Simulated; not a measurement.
CrMo6Si16: geometry relaxation (part 1 of 2)

System: CrMo6Si16 (defect cell, 23 atoms in the cell).
Method: DFT PBE, scalar-relativistic, plane waves, PAW, no spin polarisation.

The structure derives from an entry of the Crystallography Open Database. It belongs to a series of runs on one base structure; here: Cr after trading places with the vacancy, charge +0, atoms relaxed. Figures and captions count atoms from 1; the log counts them from 0 in places.

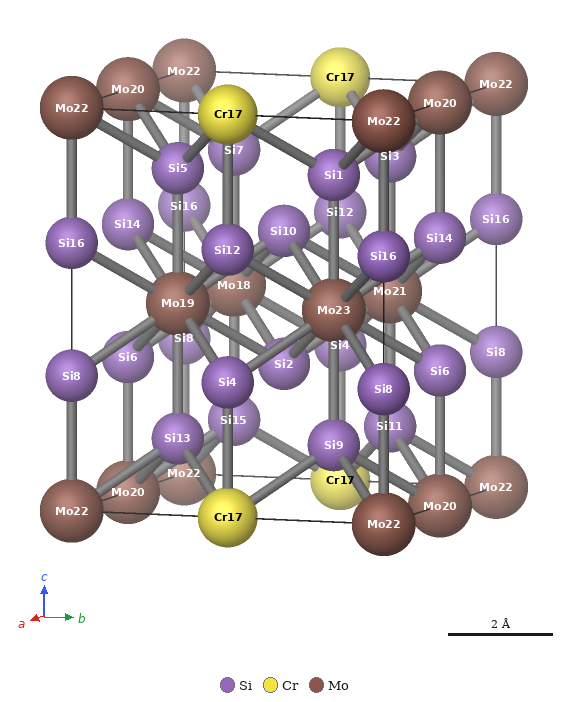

**Figure 1.** The input geometry (ball-and-stick view of the cell of the calculation, seen slightly off an axis; atoms are numbered from 1 in the order of the input). An atom can appear more than once, as a periodic image.

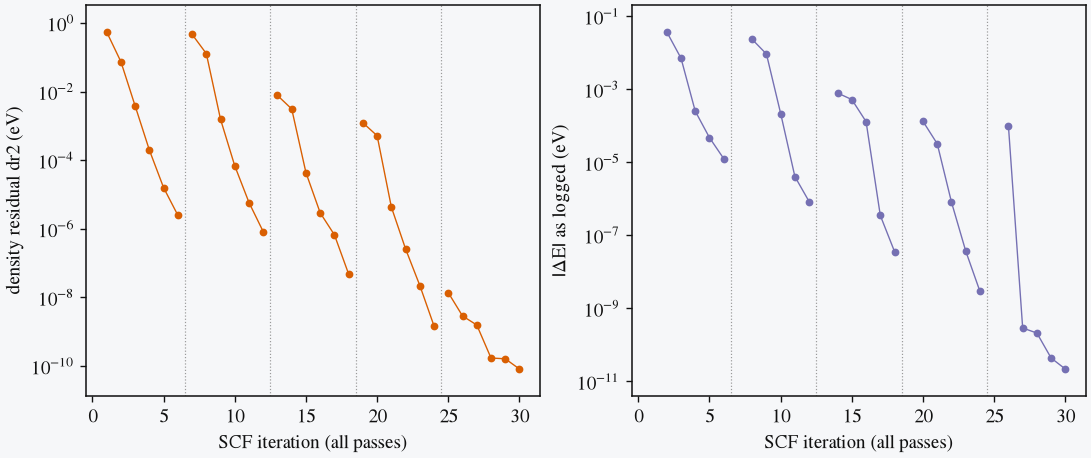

**Figure 2.** Convergence of the self-consistent field: density residual dr2 and size of the energy change against the SCF iteration. The dotted lines part the SCF passes of the relaxation: geometry steps, rejected trials and re-solves on a re-selected basis. The 5 passes take 6 iterations each, 30 in all.

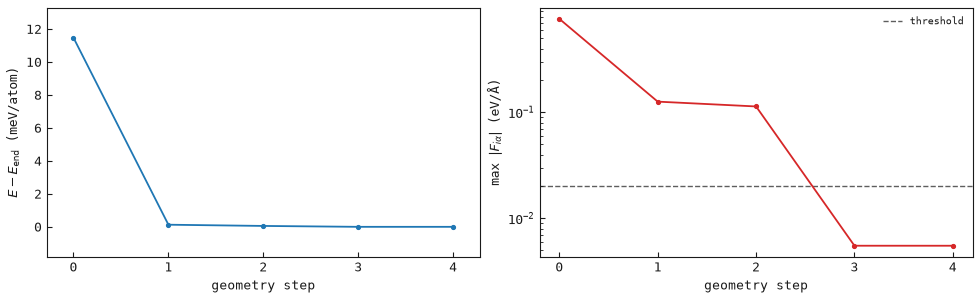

**Figure 3.** Progress of the relaxation, step by step (the first geometry is step 0 here and step 1 in the log).

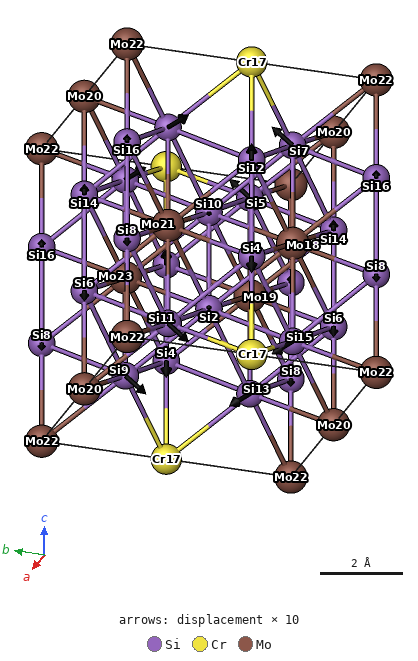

**Figure 4.** The starting structure with the displacements as black arrows, magnified 10 times (ball-and-stick view of the cell of the calculation, seen at an oblique angle). The energy falls by 11.5 meV per atom in 4 geometry steps. Largest force component: 0.76 eV/Å at the start, 0.0055 eV/Å at the end. The largest moves, 0.069 Å, are those of 8 atoms (Si1, Si3, Si5, Si7 and others). Largest moves by element: Si 0.069 Å, Mo 0.011 Å. Cr stays in place. The lattice vectors keep their values. Distances before and after: Si4–Si12 2.597 → 2.688 Å, Si1–Si9 2.597 → 2.511 Å, Si6–Si14 2.597 → 2.655 Å, Si11–Cr17 2.619 → 2.565 Å. (Atoms are counted from 1 in the order of the input.)

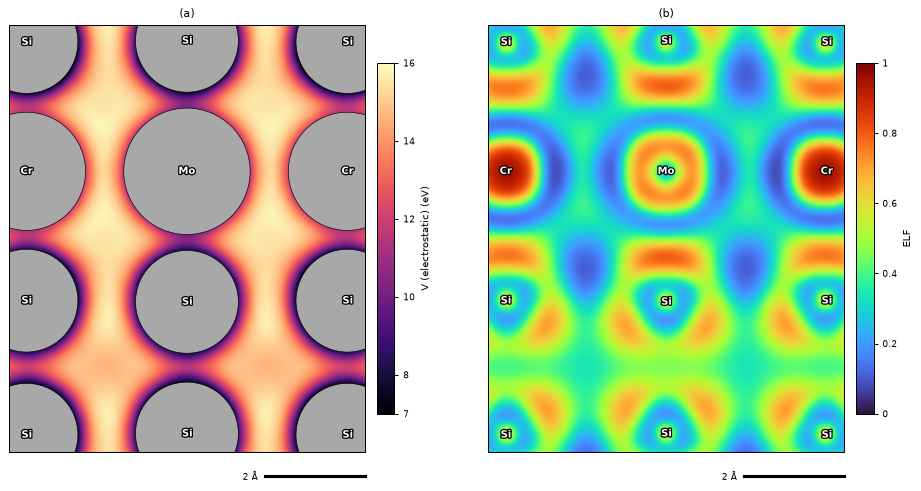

**Figure 5.** (a) electrostatic potential energy of an electron; (b) electron localisation function on the (100) plane of the calculation cell. Grey discs, where drawn, cover atomic cores. Cr–Si (2.59 Å): the ELF is about 0.45 at the midpoint. Si–Mo (2.62 Å): the ELF is about 0.40 at the midpoint. Si–Si (2.64 Å): the ELF is about 0.45 at the midpoint. Si–Si (2.69 Å): the ELF is about 0.40 at the midpoint. The strong features right at Cr and Mo lie inside the PAW spheres (semicore, d or f shells) and say nothing about bonding. Outside the cores the potential energy rises away from the atoms and is highest about 1.7 Å from the nearest atoms; outside the discs it spans about 8 eV, and its zero is arbitrary. In a PAW calculation such maps are meaningful between the atoms, not at the nuclei.

These pictures come from the run below.

## The input
```yaml
crystal:
  lattice:
    - [-6.4336947495, 0.0, 0.0]
    - [0.0, -6.4336947495, 0.0]
    - [0.0, 0.0, 7.873019934]
  atoms:
    - { symbol: Si, position: [0.75, 0.75, 0.8350991367] }
    - { symbol: Si, position: [0.5, 0.5, 0.3350991367] }
    - { symbol: Si, position: [0.25, 0.75, 0.8350991367] }
    - { symbol: Si, position: [0.0, 0.5, 0.3350991367] }
    - { symbol: Si, position: [0.75, 0.25, 0.8350991367] }
    - { symbol: Si, position: [0.5, 0.0, 0.3350991367] }
    - { symbol: Si, position: [0.25, 0.25, 0.8350991367] }
    - { symbol: Si, position: [1.0, 1.0, 0.3350991367] }
    - { symbol: Si, position: [0.75, 0.75, 0.1649008633] }
    - { symbol: Si, position: [0.5, 0.5, 0.6649008633] }
    - { symbol: Si, position: [0.25, 0.75, 0.1649008633] }
    - { symbol: Si, position: [0.0, 0.5, 0.6649008633] }
    - { symbol: Si, position: [0.75, 0.25, 0.1649008633] }
    - { symbol: Si, position: [0.5, 0.0, 0.6649008633] }
    - { symbol: Si, position: [0.25, 0.25, 0.1649008633] }
    - { symbol: Si, position: [1.0, 1.0, 0.6649008633] }
    - { symbol: Cr, position: [0.0, 0.5, 0.0] }
    - { symbol: Mo, position: [0.25, 0.25, 0.5] }
    - { symbol: Mo, position: [0.75, 0.25, 0.5] }
    - { symbol: Mo, position: [0.5, 0.0, 0.0] }
    - { symbol: Mo, position: [0.25, 0.75, 0.5] }
    - { symbol: Mo, position: [0.0, 1.0, 0.0] }
    - { symbol: Mo, position: [0.75, 0.75, 0.5] }
basis:
  ecutwfc: 420
  xc_grid: 2
kpoints:
  mp_grid: { grid: [4, 4, 3], shift: [0.5, 0.5, 0.0] }
hamiltonian:
  xc: pbe
scf:
  occupations: { method: gaussian, width: 0.1 }
output:
  forces: true
  stress: false
  eigenvalues: true
  write_density: true
  write_potential: true
  elf: true
  volumetric_format: npy
relax:
  adjacent_minimum: "off"
  f_tol: 0.02
  max_steps: 60
```

Command:
```bash
dft run input.yaml --threads 4 --pin off --max-ram 10240MiB --backend cpu --events-out ev --progress --plain --runs-dir out
```

## Log
```
Engine: dft, x86_64-unknown-linux-gnu
Pseudopotentials: kind: paw
Pseudopotential: Si, paw, valence charge 4, recommended cutoff 420 eV (normal), Si.paw
Pseudopotential: Cr, paw, valence charge 14, recommended cutoff 420 eV (normal), Cr.paw
Pseudopotential: Mo, paw, valence charge 14, recommended cutoff 420 eV (normal), Mo.paw
Functional definition: PBE
  parameter kappa = 0.804
  parameter beta = 0.06672455060314922
  exchange = pbe_x(kappa = kappa, mu = beta*pi^2/3)
  correlation = pbe_c(beta = beta)
Crystal: 23 atoms, lattice volume = 325.883 Å³
Basis set: ecut = 420 eV, 6335 PW (Γ), exchange–correlation on 90×90×108 points (8 copies of the dense FFT grid, shifted against one another)
Bands: 104, of which v1, the nominal top of the filled ones, is band 81 counted from 1 (80 counted from 0)
Symmetry: 8 space group operations
Space group: Pmmm (ITA 47), of the structure as read, at distance tolerance 6.9e-5 Å
k-points: 8 of 48
Non-local potential: Si, projectors of the file, l = 0: 2, l = 1: 2, l = 2: 2
Non-local potential: Cr, projectors of the file, l = 0: 3, l = 1: 2, l = 2: 3, l = 3: 1
Non-local potential: Mo, projectors of the file, l = 0: 3, l = 1: 2, l = 2: 2, l = 3: 1
PAW form: soft (Blöchl's): semilocal exchange-correlation on the pseudo side does not see the compensation charge
PAW one-centre angular grid: Si, 110 points (default); XC on 64 Gauss nodes
PAW one-centre angular grid: Cr, 590 points (default); XC on 64 Gauss nodes
PAW one-centre angular grid: Mo, 590 points (default); XC on 64 Gauss nodes
Initial density: superposition of atomic densities (neutral atoms: chi_scale 0, normalization atom), corrected by the library's trained network
Initial wavefunctions: pseudopotential atomic-orbital guess
Functional: x = pbe(κ = 0.804, μ = 0.2195149727645171), c = pbe(β = 0.06672455060314922)
SCF iter   1: F=—  HF=-43293.880453 eV  |F-HF|=—  |Δ(HF+E_count)|=         —  Δρ=1.09e-2  dr2=5.48e-1  ethr=1.77e-3  ⟨swp⟩=7.8  Hψ=3640  notcnv=0
preconditioner: auto → Resta (q_TF=auto, 2.428 Å⁻¹)  ε∞=10.7  [insulator: Δε(μ)=0.115 eV  Ē_g=6.813 eV  σ=0.100 eV  W_gap=0.50  n_scr=82 (ndim 8)  ℏωp=21.2 eV  f_vac=0.002  D(μ)=4.31/eV (n_scr^D=18)  ε∞_Penn≈10.7]
SCF iter   2: F=—  HF=-43293.843216 eV  |F-HF|=—  |Δ(HF+E_count)|=   3.72e-2  Δρ=3.86e-3  dr2=7.43e-2  ethr=3.38e-4  ⟨swp⟩=1.5  Hψ=969  notcnv=0  defer=7
SCF iter   3: F=—  HF=-43293.836122 eV  |F-HF|=—  |Δ(HF+E_count)|=   7.09e-3  Δρ=8.78e-4  dr2=3.82e-3  ethr=4.59e-5  ⟨swp⟩=2.0  Hψ=965  notcnv=0  defer=7
SCF iter   4: F=—  HF=-43293.836373 eV  |F-HF|=—  |Δ(HF+E_count)|=   2.51e-4  Δρ=1.79e-4  dr2=1.97e-4  ethr=2.36e-6  ⟨swp⟩=2.0  Hψ=1127  notcnv=0  defer=7
SCF iter   5: F=—  HF=-43293.836421 eV  |F-HF|=—  |Δ(HF+E_count)|=   4.73e-5  Δρ=5.05e-5  dr2=1.58e-5  ethr=1.22e-7  ⟨swp⟩=2.0  Hψ=1044  notcnv=0  defer=9
SCF iter   6: F=-43293.836434 eV  HF=-43293.836433 eV  |F-HF|=1.13e-6  |Δ(HF+E_count)|=   1.26e-5  Δρ=1.81e-5  dr2=2.49e-6  ethr=6.17e-9  ⟨swp⟩=19.2  Hψ=7381  notcnv=0
SCF 1 converged in 6 iterations: F = -43293.836434 eV  dr2 = 2.49e-6
  greatest PAW one-centre occupation: 1.000 electrons in one spin orbital (limit 2), on the Cr atom at site 16 (counted from 0), in its partial waves of l = 0
relax step   1: F+E_penalty+E_count = -43293.83643442 eV  Δ(F+E_penalty+E_count) = +0.000e0 eV  max|allowed force component| = 7.618e-1 eV/Å  Δτ_max = 0.0000 Å  (6 SCF iters, dr2 threshold 1.00e-5 eV, accepted)
Initial density: handed on by an earlier stage of this run
Initial wavefunctions: those handed on with the density
iter 1 solved again at ethr=2.90e-4 eV; its pass at ethr=3.10e-3 eV (dr2=4.70e-1 eV) is discarded
SCF iter   1: F=—  HF=-43294.129632 eV  |F-HF|=—  |Δ(HF+E_count)|=         —  Δρ=7.57e-3  dr2=4.66e-1  ethr=2.90e-4  ⟨swp⟩=1.0  Hψ=2406  notcnv=0  defer=120
preconditioner: auto → Resta (q_TF=auto, 2.428 Å⁻¹)  ε∞=10.7  [insulator: Δε(μ)=0.114 eV  Ē_g=6.797 eV  σ=0.100 eV  W_gap=0.58  n_scr=82 (ndim 8)  ℏωp=21.2 eV  f_vac=0.000  D(μ)=4.89/eV (n_scr^D=28)  ε∞_Penn≈10.7]
SCF iter   2: F=—  HF=-43294.106400 eV  |F-HF|=—  |Δ(HF+E_count)|=   2.32e-2  Δρ=3.77e-3  dr2=1.28e-1  ethr=2.87e-4  ⟨swp⟩=1.0  Hψ=712  notcnv=0  defer=120
SCF iter   3: F=—  HF=-43294.097146 eV  |F-HF|=—  |Δ(HF+E_count)|=   9.25e-3  Δρ=4.74e-4  dr2=1.55e-3  ethr=7.92e-5  ⟨swp⟩=2.0  Hψ=779  notcnv=0  defer=120
SCF iter   4: F=—  HF=-43294.097363 eV  |F-HF|=—  |Δ(HF+E_count)|=   2.17e-4  Δρ=1.19e-4  dr2=6.82e-5  ethr=9.55e-7  ⟨swp⟩=2.1  Hψ=1212  notcnv=0  defer=120
iter 5 did not close the SCF: its close was put off for the readings that it lacked (scf_convergence_deferred on its scf_iter line)
SCF iter   5: F=-43294.097358 eV  HF=-43294.097359 eV  |F-HF|=1.13e-6  |Δ(HF+E_count)|=   4.06e-6  Δρ=2.86e-5  dr2=5.82e-6  ethr=4.21e-8  ⟨swp⟩=2.0  Hψ=1139  notcnv=0  defer=120
SCF iter   6: F=-43294.097360 eV  HF=-43294.097360 eV  |F-HF|=9.65e-8  |Δ(HF+E_count)|=   8.41e-7  Δρ=1.20e-5  dr2=8.22e-7  ethr=3.59e-9  ⟨swp⟩=18.4  Hψ=7170  notcnv=0
SCF 2 converged in 6 iterations: F = -43294.097360 eV  dr2 = 8.22e-7
relax step   2: F+E_penalty+E_count = -43294.09735974 eV  Δ(F+E_penalty+E_count) = -2.609e-1 eV  max|allowed force component| = 1.262e-1 eV/Å  Δτ_max = 0.0682 Å  (6 SCF iters, dr2 threshold 3.63e-5 eV, accepted)
SCF iter   1: F=—  HF=-43294.100253 eV  |F-HF|=—  |Δ(HF+E_count)|=         —  Δρ=1.09e-3  dr2=7.70e-3  ethr=5.62e-5  ⟨swp⟩=2.1  Hψ=1453  notcnv=0  defer=76
preconditioner: auto → Kerker (q_TF=auto, 2.428 Å⁻¹)  [metal: Δε(μ)=0.072 eV  Ē_g=6.791 eV  σ=0.100 eV  W_gap=0.39  n_scr=82 (ndim 8)  ℏωp=21.2 eV  f_vac=0.000  D(μ)=5.08/eV (n_scr^D=28)]
SCF iter   2: F=—  HF=-43294.099463 eV  |F-HF|=—  |Δ(HF+E_count)|=   7.89e-4  Δρ=6.37e-4  dr2=3.11e-3  ethr=4.75e-6  ⟨swp⟩=1.0  Hψ=960  notcnv=0  defer=76
SCF iter   3: F=—  HF=-43294.098941 eV  |F-HF|=—  |Δ(HF+E_count)|=   5.23e-4  Δρ=6.56e-5  dr2=4.32e-5  ethr=1.92e-6  ⟨swp⟩=2.0  Hψ=1033  notcnv=0  defer=76
SCF iter   4: F=—  HF=-43294.099071 eV  |F-HF|=—  |Δ(HF+E_count)|=   1.30e-4  Δρ=2.63e-5  dr2=2.92e-6  ethr=2.67e-8  ⟨swp⟩=2.0  Hψ=1099  notcnv=0  defer=76
iter 5 did not close the SCF: its close was put off for the readings that it lacked (scf_convergence_deferred on its scf_iter line)
SCF iter   5: F=-43294.099070 eV  HF=-43294.099071 eV  |F-HF|=5.03e-7  |Δ(HF+E_count)|=   3.50e-7  Δρ=1.03e-5  dr2=6.66e-7  ethr=1.80e-9  ⟨swp⟩=2.0  Hψ=1326  notcnv=0  defer=76
SCF iter   6: F=-43294.099071 eV  HF=-43294.099071 eV  |F-HF|=8.99e-9  |Δ(HF+E_count)|=   3.59e-8  Δρ=2.25e-6  dr2=4.78e-8  ethr=4.11e-10  ⟨swp⟩=14.9  Hψ=6307  notcnv=0
SCF 3 converged in 6 iterations: F = -43294.099071 eV  dr2 = 4.78e-8
relax step   3: F+E_penalty+E_count = -43294.09907073 eV  Δ(F+E_penalty+E_count) = -1.711e-3 eV  max|allowed force component| = 1.137e-1 eV/Å  Δτ_max = 0.0123 Å  (6 SCF iters, dr2 threshold 9.95e-7 eV, accepted)
SCF iter   1: F=—  HF=-43294.100417 eV  |F-HF|=—  |Δ(HF+E_count)|=         —  Δρ=4.42e-4  dr2=1.23e-3  ethr=7.74e-6  ⟨swp⟩=2.1  Hψ=1441  notcnv=0  defer=2
preconditioner: auto → Kerker (q_TF=auto, 2.428 Å⁻¹)  [metal: Δε(μ)=0.071 eV  Ē_g=6.792 eV  σ=0.100 eV  W_gap=0.38  n_scr=82 (ndim 8)  ℏωp=21.2 eV  f_vac=0.000  D(μ)=4.99/eV (n_scr^D=28)]
SCF iter   2: F=—  HF=-43294.100286 eV  |F-HF|=—  |Δ(HF+E_count)|=   1.32e-4  Δρ=2.64e-4  dr2=5.16e-4  ethr=7.62e-7  ⟨swp⟩=1.0  Hψ=960  notcnv=0  defer=2
SCF iter   3: F=—  HF=-43294.100318 eV  |F-HF|=—  |Δ(HF+E_count)|=   3.21e-5  Δρ=2.73e-5  dr2=4.29e-6  ethr=3.19e-7  ⟨swp⟩=2.0  Hψ=1072  notcnv=0  defer=2
iter 4 did not close the SCF: its close was put off for the readings that it lacked (scf_convergence_deferred on its scf_iter line)
SCF iter   4: F=-43294.100317 eV  HF=-43294.100317 eV  |F-HF|=1.77e-7  |Δ(HF+E_count)|=   8.09e-7  Δρ=6.40e-6  dr2=2.58e-7  ethr=2.65e-9  ⟨swp⟩=2.0  Hψ=1169  notcnv=0  defer=2
iter 5 did not close the SCF: its close was put off for the readings that it lacked (scf_convergence_deferred on its scf_iter line)
SCF iter   5: F=-43294.100317 eV  HF=-43294.100317 eV  |F-HF|=1.76e-8  |Δ(HF+E_count)|=   3.72e-8  Δρ=2.00e-6  dr2=2.22e-8  ethr=1.60e-10  ⟨swp⟩=2.0  Hψ=1086  notcnv=0  defer=2
SCF iter   6: F=-43294.100317 eV  HF=-43294.100317 eV  |F-HF|=5.38e-10  |Δ(HF+E_count)|=   2.92e-9  Δρ=4.99e-7  dr2=1.46e-9  ethr=1.37e-11  ⟨swp⟩=12.9  Hψ=5781  notcnv=0
SCF 4 converged in 6 iterations: F = -43294.100317 eV  dr2 = 1.46e-9
relax step   4: F+E_penalty+E_count = -43294.10031684 eV  Δ(F+E_penalty+E_count) = -1.246e-3 eV  max|allowed force component| = 5.523e-3 eV/Å  Δτ_max = 0.0052 Å  (6 SCF iters, dr2 threshold 8.07e-7 eV, accepted)
iter 1 solved again at ethr=6.91e-12 eV; its pass at ethr=3.10e-3 eV (dr2=1.12e-8 eV) is discarded
SCF iter   1: F=—  HF=-43294.100218 eV  |F-HF|=—  |Δ(HF+E_count)|=         —  Δρ=2.44e-6  dr2=1.37e-8  ethr=6.91e-12  ⟨swp⟩=2.0  Hψ=2407  notcnv=0
preconditioner: auto → Kerker (q_TF=auto, 2.428 Å⁻¹)  [metal: Δε(μ)=0.072 eV  Ē_g=6.792 eV  σ=0.100 eV  W_gap=0.39  n_scr=82 (ndim 8)  ℏωp=21.2 eV  f_vac=0.000  D(μ)=4.99/eV (n_scr^D=28)]
iter 2 did not close the SCF: its close was put off for the readings that it lacked (scf_convergence_deferred on its scf_iter line)
SCF iter   2: F=-43294.100317 eV  HF=-43294.100317 eV  |F-HF|=5.46e-10  |Δ(HF+E_count)|=   9.92e-5  Δρ=1.03e-6  dr2=2.88e-9  ethr=6.91e-12  ⟨swp⟩=3.0  Hψ=1786  notcnv=0
iter 3 did not close the SCF: its close was put off for the readings that it lacked (scf_convergence_deferred on its scf_iter line)
SCF iter   3: F=-43294.100317 eV  HF=-43294.100317 eV  |F-HF|=2.69e-10  |Δ(HF+E_count)|=  2.91e-10  Δρ=7.25e-7  dr2=1.57e-9  ethr=1.78e-12  ⟨swp⟩=1.0  Hψ=709  notcnv=0
iter 4 did not close the SCF: its close was put off for the readings that it lacked (scf_convergence_deferred on its scf_iter line)
SCF iter   4: F=-43294.100317 eV  HF=-43294.100317 eV  |F-HF|=2.18e-11  |Δ(HF+E_count)|=  2.11e-10  Δρ=2.78e-7  dr2=1.71e-10  ethr=1.00e-12  ⟨swp⟩=2.0  Hψ=1132  notcnv=0
iter 5 did not close the SCF: its close was put off for the readings that it lacked (scf_convergence_deferred on its scf_iter line)
SCF iter   5: F=-43294.100317 eV  HF=-43294.100317 eV  |F-HF|=2.91e-11  |Δ(HF+E_count)|=  4.37e-11  Δρ=2.70e-7  dr2=1.63e-10  ethr=1.00e-12  ⟨swp⟩=1.0  Hψ=709  notcnv=0
SCF iter   6: F=-43294.100317 eV  HF=-43294.100317 eV  |F-HF|=1.46e-11  |Δ(HF+E_count)|=  2.18e-11  Δρ=1.85e-7  dr2=8.16e-11  ethr=1.00e-12  ⟨swp⟩=4.5  Hψ=3126  notcnv=0
SCF 5 converged in 6 iterations: F = -43294.100317 eV  dr2 = 8.16e-11
relax step   5: F+E_penalty+E_count = -43294.10031684 eV  Δ(F+E_penalty+E_count) = -5.530e-10 eV  max|allowed force component| = 5.521e-3 eV/Å  Δτ_max = 0.0000 Å  (6 SCF iters, accepted)
SCF converged after 6 iterations
Free energy (F): -43294.100317 eV
Harris-Foulkes:  -43294.100317 eV  (|F-HF|=1.46e-11)
Internal energy: -43294.075343 eV  (E = F + TS)
E sigma→0 (E₀):  -43294.087830 eV
Entropy (-TS):   -0.024974 eV (-1.086 meV/atom)
Fermi energy:    14.117952 eV
--- Per-component energies (eV) ---
  E_band       = -577.898245
  E_kinetic    = 3677.788550
  E_local      = -9807.534240  (includes V_loc(G=0)·N_el)
  E_nonlocal   = 1332.406211
  E_hartree    = 3846.227312
  E_xc         = -2146.579108
  E_vxc        = -2332.004769  (∫ρ·V_xc dr)
  E_paw        = -28604.303891  (= ΣΔE_a)
  E_vpaw       = -1141.009388  (= ΣTr[D̂ρ^β])
  E_aug_tail   = 0.000731  (compensation charges beyond the density's cutoff)
  E_ewald      = -11592.080907
  E_smearing   = -0.024974  (= −TS)
  E_closure    = 0.000000  (closes the sum)
  Σ components = -43294.100317   (vs F -43294.100317, Δ=0.00e0)
```

Timing: a run of the PBE relaxation behind this (23 atoms in its input) took 31 s of wall time on 4 threads of Arm Neoverse V1, with a peak memory of 1.2 GiB. The host was shared with other jobs. The program was a development build.
